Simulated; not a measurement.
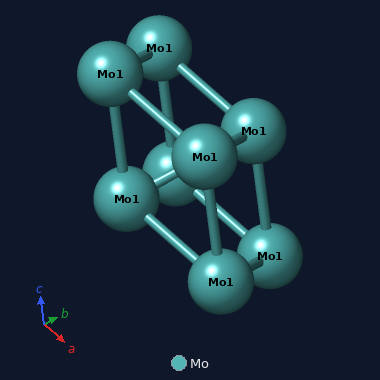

The system is Mo (Im-3m, No. 229; 1 atom in the cell); the picture shows the reference structure. The energy is mapped over two homogeneous strains (x, y and z along the cube axes). Coordinates scanned: (1) strain +e along x and -e along y; (2) strain +e along z and -e/2 along x and y. Nothing is relaxed (symmetry fixes all fractional coordinates). Grid: 7 × 7 points; 28 points were computed and 21 follow by symmetry. Points are written as (first, second). Energies are in meV/atom, from the lowest grid point. The calculation used an electronic-structure code, DFT LDA, scalar-relativistic, plane waves, PAW. Settings: cutoff 420 eV, k-mesh 20×20×20, gaussian smearing 0.15 eV, no spin polarisation.

Its coordinates:

```
CELL_PARAMETERS angstrom
-1.55568 1.55568 1.55568
1.55568 -1.55568 1.55568
1.55568 1.55568 -1.55568
ATOMIC_POSITIONS crystal
Mo 0.00000 0.00000 0.00000
```

The input of one point:

```yaml
crystal:
  lattice:
    - [-1.5556839023, 1.5556839023, 1.5556839023]
    - [1.5556839023, -1.5556839023, 1.5556839023]
    - [1.5556839023, 1.5556839023, -1.5556839023]
  atoms:
    - { symbol: Mo, position: [0.0, 0.0, 0.0] }
basis:
  ecutwfc: 420
kpoints:
  mp_grid: { grid: [20, 20, 20] }
hamiltonian:
  xc: lda
  pseudopotentials: { kind: paw, paw: { folder: soft_1 } }
scf:
  occupations: { method: gaussian, width: 0.15 }
output:
  forces: true
  stress: true
  eigenvalues: true
  write_density: true
  write_potential: true
  elf: true
  volumetric_format: npy
```

Range: strain +e along x and -e along y from −15 to 15 %; strain +e along z and -e/2 along x and y from −11.0 to 11.0 %.

> Predict the map.

The lowest grid point is at (0 %, 0.0 %). It is the only kind of minimum in the scanned range. The highest grid point, (−15 %, 11.0 %), lies 638 meV/atom above the lowest. Round the minimum the two coordinates are nearly uncoupled.

| second ↓, first → | −15 | −10 | −5 | 0 | 5 | 10 | 15 |
| --- | --- | --- | --- | --- | --- | --- | --- |
| 11.0 | 638 | 436 | 285 | 223 | 285 | 436 | 638 |
| 7.3 | 556 | 365 | 192 | 111 | 192 | 365 | 556 |
| 3.7 | 484 | 301 | 114 | 30 | 114 | 301 | 484 |
| 0.0 | 431 | 261 | 77 | 0 | 77 | 261 | 431 |
| −3.7 | 405 | 261 | 98 | 33 | 98 | 261 | 405 |
| −7.3 | 412 | 302 | 180 | 129 | 180 | 302 | 412 |
| −11.0 | 437 | 361 | 292 | 264 | 292 | 361 | 437 |

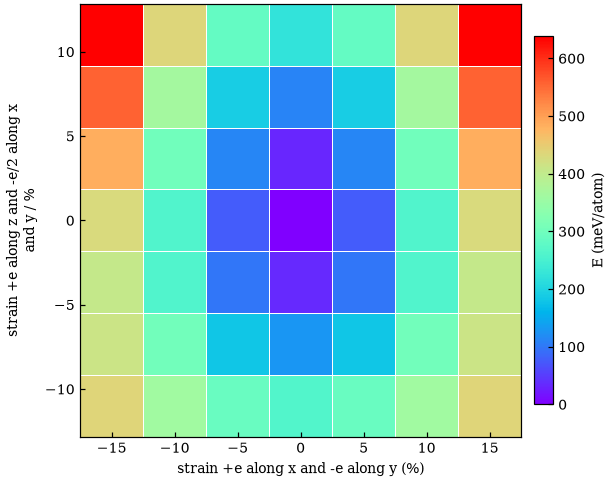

The picture shows one coloured cell a grid point.

Each point was launched as `dft run input.yaml --threads 1 --pin off --max-ram 2048MiB --backend cpu --events-out ev --progress --plain --runs-dir out`. The whole map (28 points run) took 8.6 min on 1 thread of Arm Neoverse N1 (shared host).
